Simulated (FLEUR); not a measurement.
**Energy of HfC along an even scaling of the cell**

System: HfC (Fm-3m, 2 atoms in the cell).
Method: Kohn-Sham DFT of a periodic cell, PBEsol, all-electron, no spin polarisation (FLEUR MaX-R8.1 (later development tree)).

The 7 runs differ only in the geometry, by an even scaling of the cell at fixed fractional positions. The structure derives from an entry of the Crystallography Open Database.

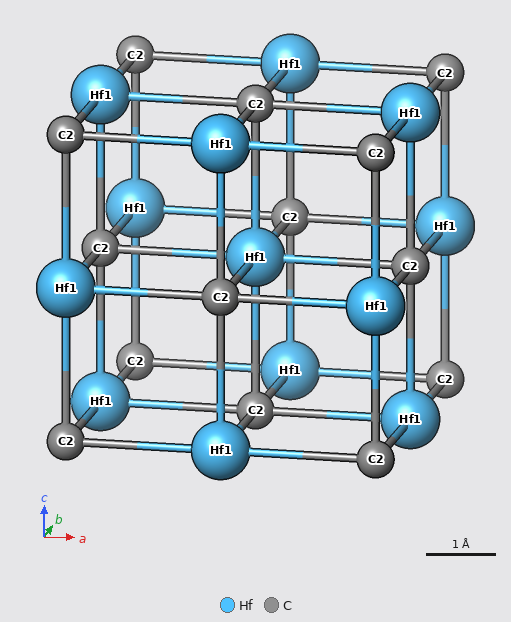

Figure 1. The structure of run 4 (ball-and-stick view of the cell 4 times as large as that of the calculation, set on its symmetry axes, seen slightly off an axis; atoms are numbered from 1 in the order of the input). An atom can appear more than once, as a periodic image.

**Input of run 4**
```
<?xml version="1.0" encoding="UTF-8" standalone="no"?>
<fleurInput fleurInputVersion="0.39">
   <comment>
      HfC                                                                                                 
   </comment>
   <calculationSetup>
      <cutoffs Kmax="4.77" Gmax="14.8" GmaxXC="14.8" numbands="0"/>
      <scfLoop itmax="60" minDistance="0.00001" maxIterBroyd="15" imix="Anderson" alpha="0.05" precondParam="0.0" spinf="2.0" sdNocoIR="T"/>
      <coreElectrons ctail="T" frcor="F" kcrel="0" coretail_lmax="0"/>
      <xcFunctional name="PBEs" relativisticCorrections="F"/>
      <magnetism jspins="1"/>
      <soc l_soc="F" theta="0.0" phi="0.0" spav="F"/>
      <expertModes spex="0" secvar="F"/>
      <geometryOptimization l_f="T" forcealpha="1.0" forcemix="BFGS" epsdisp="0.0005" epsforce="0.0002"/>
      <ldaU l_linMix="F" mixParam="0.05" spinf="1.0"/>
   </calculationSetup>
   <cell>
      <bzIntegration valenceElectrons="30.0" mode="hist" fermiSmearingEnergy="0.00183747">
         <kPointListSelection listName="default-1"/>
         <!-- k-points included here -->
         <xi:include xmlns:xi="http://www.w3.org/2001/XInclude" href="kpts.xml"> </xi:include>
      </bzIntegration>
      <!-- symmetry operations included here -->
      <xi:include xmlns:xi="http://www.w3.org/2001/XInclude" href="sym.xml"> </xi:include>
      <bulkLattice scale="1.0">
         <bravaisMatrix>
            <row-1>    0.0000000000000000     4.3936132396950001     4.3936132396950001</row-1>
            <row-2>    4.3936132396950001     0.0000000000000000     4.3936132396950001</row-2>
            <row-3>    4.3936132396950001     4.3936132396950001     0.0000000000000000</row-3>
         </bravaisMatrix>
      </bulkLattice>
   </cell>
   <atomSpecies>
      <species name="Hafnium (Hf)" element="Hf" atomicNumber="72">
         <mtSphere radius="2.44" gridPoints="829" logIncrement="0.016"/>
         <atomicCutoffs lmax="10" lnonsphr="10"/>
         <electronConfig flipSpins="F">
            <coreConfig>(1s1/2) (2s1/2) (2p1/2) (2p3/2) (3s1/2) (3p1/2) (3p3/2) (4s1/2) (3d3/2) (3d5/2) (4p1/2) (4p3/2) (4d3/2) (4d5/2)</coreConfig>
            <valenceConfig>(5s1/2) (5p1/2) (5p3/2) (6s1/2) (4f5/2) (4f7/2) (5d3/2) (5d5/2)</valenceConfig>
            <stateOccupation state="(5d3/2)" spinUp="0.400000" spinDown="0.400000"/>
            <stateOccupation state="(5d5/2)" spinUp="0.600000" spinDown="0.600000"/>
         </electronConfig>
         <energyParameters s="6" p="6" d="5" f="4"/>
         <lo type="SCLO" l="0" n="5" eDeriv="0"/>
         <lo type="SCLO" l="1" n="5" eDeriv="0"/>
         <lo type="SCLO" l="2" n="5" eDeriv="2"/>
         <lo type="SCLO" l="3" n="4" eDeriv="2"/>
      </species>
      <species name="Carbon (C)" element="C" atomicNumber="6">
         <mtSphere radius="1.51" gridPoints="517" logIncrement="0.02"/>
         <atomicCutoffs lmax="8" lnonsphr="8"/>
         <electronConfig flipSpins="F">
            <coreConfig>(1s1/2)</coreConfig>
            <valenceConfig>(2s1/2) (2p1/2) (2p3/2)</valenceConfig>
            <stateOccupation state="(2p1/2)" spinUp="0.333333" spinDown="0.333333"/>
            <stateOccupation state="(2p3/2)" spinUp="0.666667" spinDown="0.666667"/>
         </electronConfig>
         <energyParameters s="2" p="2" d="3" f="4"/>
         <lo type="SCLO" l="0" n="2" eDeriv="2"/>
         <lo type="SCLO" l="1" n="2" eDeriv="2"/>
         <lo type="SCLO" l="2" n="3" eDeriv="2"/>
      </species>
   </atomSpecies>
   <atomGroups>
      <atomGroup species="Hafnium (Hf)">
         <relPos label="                   1">1.000/2.000 1.000/2.000 1.000/2.000</relPos>
         <force calculate="T" relaxXYZ="TTT"/>
      </atomGroup>
      <atomGroup species="Carbon (C)">
         <relPos label="                   2">.0000000000 .0000000000 .0000000000</relPos>
         <force calculate="T" relaxXYZ="TTT"/>
      </atomGroup>
   </atomGroups>
   <output dos="F" band="F" slice="F">
      <checks vchk="F" cdinf="F"/>
      <bandDOS minEnergy="-.5*Htr" maxEnergy="0.5*Htr" sigma="0.015" storeEVData="T"/>
      <vacuumDOS vacdos="F" integ="F" star="F" nstars="0" locx1="0.0" locy1="0.0" locx2="0.0" locy2="0.0" nstm="0" tworkf="0.0"/>
      <unfoldingBand unfoldBand="F" supercellX="1" supercellY="1" supercellZ="1"/>
      <plotting iplot="0" polar="F">
         <plot TwoD="T" vec1="  1.0  0.0  0.0" vec2="  0.0  1.0  0.0" vec3="  0.0  0.0  1.0" zero="  0.0  0.0  0.0" file="plot"/>
      </plotting>
      <chargeDensitySlicing numkpt="0" minEigenval="0.0" maxEigenval="0.0" nnne="0" pallst="F"/>
      <specialOutput eonly="F"/>
      <moessbauerParams electricFieldGradient="T" isomerShift="T" coreHyperfine="T" valenceHyperfine="T"/>
      <magneticCircularDichroism mcd="F" energyLo="-10.0" energyUp="0.0"/>
   </output>
  <!-- We include the file relax.xml here to enable relaxations (see documentation) -->
  <xi:include xmlns:xi="http://www.w3.org/2001/XInclude" href="relax.xml"> <xi:fallback/> </xi:include>
</fleurInput>
```

Command:
```bash
inpgen -f crystal.txt -profile fastHighL; fleur_MPI
```

Lattice vectors (Å) and fractional positions of run 4:
```
   0.000000    2.325000    2.325000
   2.325000    0.000000    2.325000
   2.325000    2.325000    0.000000
Hf  0.500000  0.500000  0.500000
C   0.000000  0.000000  0.000000
```

Run 2 has the same physical settings and fractional positions; its lattice vectors (Å) are:
```
   0.000000    2.293577    2.293577
   2.293577    0.000000    2.293577
   2.293577    2.293577    0.000000
```

**Results, with one run withheld**

| run | volume per atom (Å³) | free energy per atom, from the lowest run given (meV) |
| --- | --- | --- |
| 1 | 11.814 | 10.98 |
| 2 | 12.065 | ? |
| 3 | 12.317 | 0.00 |
| 4 | 12.568 | 6.51 |
| 5 | 12.819 | 19.95 |
| 6 | 13.071 | 39.75 |
| 7 | 13.322 | 65.24 |

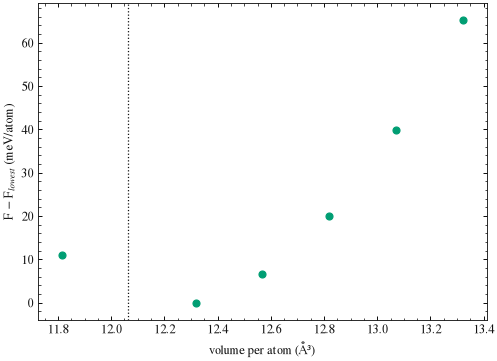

Figure 2. Free energy per atom of the runs given; the dotted line marks run 2.

What should run 2 give?

A cubic polynomial in V^(−2/3) (the Birch–Murnaghan form), fitted to the 6 runs given, misses them by at most 0.02 meV per atom. With x = V^(−2/3) − 0.18433 Å⁻², it reads F = 9.4757 − 4889.2 x + 6.0094e+05 x² − 1.7906e+05 x³ (meV per atom). At run 2 it gives 1.24 meV per atom, and the run itself gives 1.22. The fit has its minimum at 12.228 Å³ per atom, where V d²F/dV² gives 248 GPa: the bulk modulus at this level, since symmetry fixes the shape and the positions.

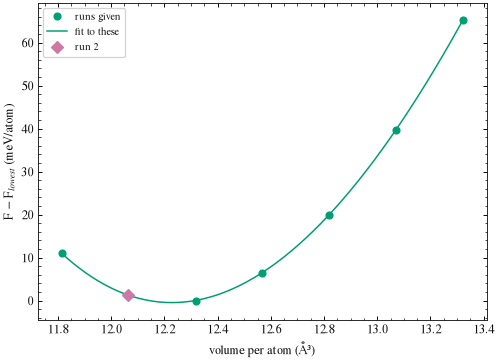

Figure 3. The fit and the withheld run.

**Output (run 2)**
```
Welcome to FLEUR        (www.flapw.de)
      MaX-Release 8.1          (www.max-centre.eu)

 ========== k-point set info ==========
 Selected k-point list: default-1
 k-point list type: mesh
 10 x 10 x 10
 Number of k points: 47

 ------------Calculation Setup---------------------------
 Number of MPI-tasks      :            1
 Number of PE/node        :            1
 Number of OMP-threads    :            1
 Most efficient MPI parallelization for:
           1          47
 Additional eigenvalue parallelization possible
 Number of basis functions:          363
 Approximate size of matrices (H+S) per k-point:         0.002 GB
 --------------------------------------------------------

 Iteration:     1   Distance:      24.17267947 me/bohr^3

 Iteration:     2   Distance:      20.33955500 me/bohr^3

 Iteration:     3   Distance:       7.55584409 me/bohr^3

 Iteration:     4   Distance:       5.29459209 me/bohr^3

 Iteration:     5   Distance:       3.64458809 me/bohr^3

 Iteration:     6   Distance:       0.80847973 me/bohr^3

 Iteration:     7   Distance:       0.36303401 me/bohr^3

 Iteration:     8   Distance:       0.16363811 me/bohr^3

 Iteration:     9   Distance:       0.05586580 me/bohr^3

 Iteration:    10   Distance:       0.00763972 me/bohr^3

 Iteration:    11   Distance:       0.00702780 me/bohr^3

 Iteration:    12   Distance:       0.00242306 me/bohr^3

 Iteration:    13   Distance:       0.00051090 me/bohr^3

 Iteration:    14   Distance:       0.00004278 me/bohr^3

 Iteration:    15   Distance:       0.00000732 me/bohr^3

 ********************************************************************
 Run finished successfully
 Stop message:
   all done
 ********************************************************************
```

Notes: Spin–orbit coupling is left out, which matters for Hf.

Wall times with 2 atoms in the input: PBEsol equation of state (6 runs), 27 to 30 s each; PBEsol single point, 54 s. They ran on one thread of Intel Xeon 6975P-C (Granite Rapids). This isn't a like-for-like benchmark. The hosts were shared, so the times are rough.
